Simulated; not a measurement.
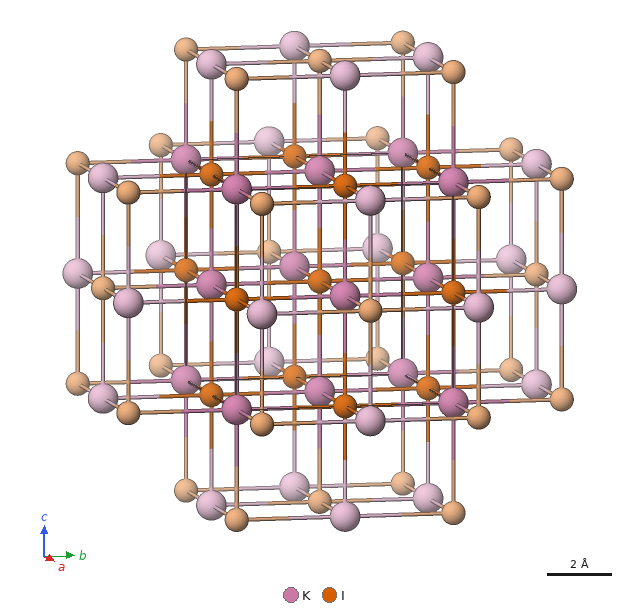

A ball-and-stick rendering, viewed slightly off an axis. The parallelepiped is the conventional unit cell. Atoms outside the box are added where they are bonded to one inside, in fainter colours.

KI, rock salt (NaCl type), space group Fm-3m (No. 225), a = 7.049 Å, b = 7.049 Å, c = 7.049 Å, α = 90.00°, β = 90.00°, γ = 90.00°. Provenance: a structure as deposited in the Crystallography Open Database. Earlier steps of the study, as a rule a relaxation of our own, may have changed the cell and positions, so they can lie some per cent off the listed ones. The program was used for an electronic-structure calculation on it.

This one geometry was computed with an electronic-structure code (DFT, plane waves, PAW) at three levels of theory: PBE with spin-orbit coupling, PBEsol and PBE.

How does the band gap change with the level of theory?

Answer. PBE with spin-orbit coupling: a gap of 3.66 eV on the k-mesh; PBEsol: a gap of 3.83 eV on the k-mesh; PBE: a gap of 3.98 eV on the k-mesh.

Collect the results in a table.

Answer.
| level | cutoff (eV) | k-mesh of the run's cell | gap (eV) | pressure (GPa) |
| --- | --- | --- | --- | --- |
| PBE with spin-orbit coupling | 420 | 6×6×6 | 3.66 | 0.7 |
| PBEsol | 420 | 8×8×8 | 3.83 | -0.2 |
| PBE | 420 | 8×8×8 | 3.98 | 0.7 |

Gaps are taken on the k-mesh, the band path or extra points of each run.

Wall time of the runs with 2 atoms in the input: PBE single point, 0.73 s on 4 threads of Arm Neoverse V2; PBEsol single point, 1.2 s on 4 threads of Intel Xeon Platinum 8259CL (Skylake/Cascade Lake); PBE single point with spin-orbit coupling, 29 s on 4 threads of Arm Neoverse V2. This isn't a like-for-like benchmark. The hosts were shared, and the program was a development build.
